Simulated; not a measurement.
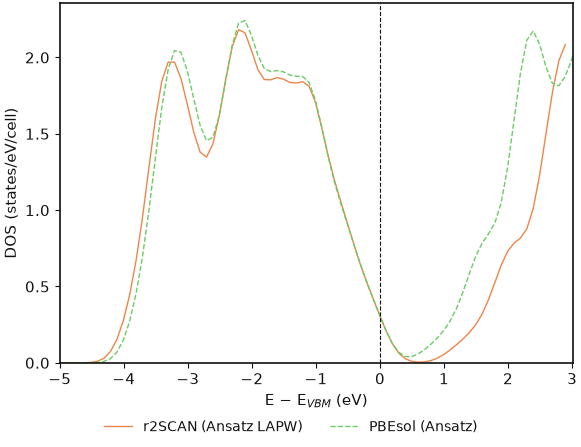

Total densities of states of Li$_{3}$Sb, space group Fm-3m, 4 atoms in the primitive cell (cubic a = 6.545 Å), by two methods on the same cell. The DOS curves are built from the levels of the k mesh with Gaussians 0.55 eV wide, which also blur the band edges; ripples of that width can come from the mesh. Each is counted from its own valence-band top.

Q: What changes from one method to the other?

A: r2SCAN (LAPW) gives a gap of 1.10 eV and PBEsol gives a gap of 0.70 eV.

Settings. r2SCAN (LAPW): all-electron LAPW, no spin polarisation, no spin-orbit coupling, 7×7×7 k mesh, Fermi-Dirac smearing of 0.05 eV. PBEsol: built-in PAW, no spin polarisation, no spin-orbit coupling, 7×7×7 k mesh, 420 eV cutoff, Fermi-Dirac smearing of 0.05 eV.

Gaps are the smallest over all k points computed. The two runs differ in basis as well. Spin-orbit coupling is left out, which matters for Sb. LDA, GGA and most meta-GGA functionals understate gaps. The cell comes from a database of computed structures, and whether it is the stable form of this composition wasn't checked. r2SCAN (LAPW): the mesh misses the band edges, which the band path finds closer together. PBEsol: the k mesh misses the band edges, so the gap on the mesh is wider than the one along the path. PBEsol: the PAW data sets were made with another functional.

Wall time of the runs with 4 atoms in the input: r2SCAN band structure, 4.9 s on 2 threads of Arm Neoverse V1; PBEsol band structure, 6.2 s on 2 threads of Arm Neoverse N1. Launch command of the longer: `dft run input.yaml --threads 2 --pin off --max-ram 5632MiB --backend cpu --events-out ev --progress --plain --runs-dir out`. The times give a sense of scale, and aren't a controlled comparison. The hosts were shared, so the times are rough. The program was a development build.
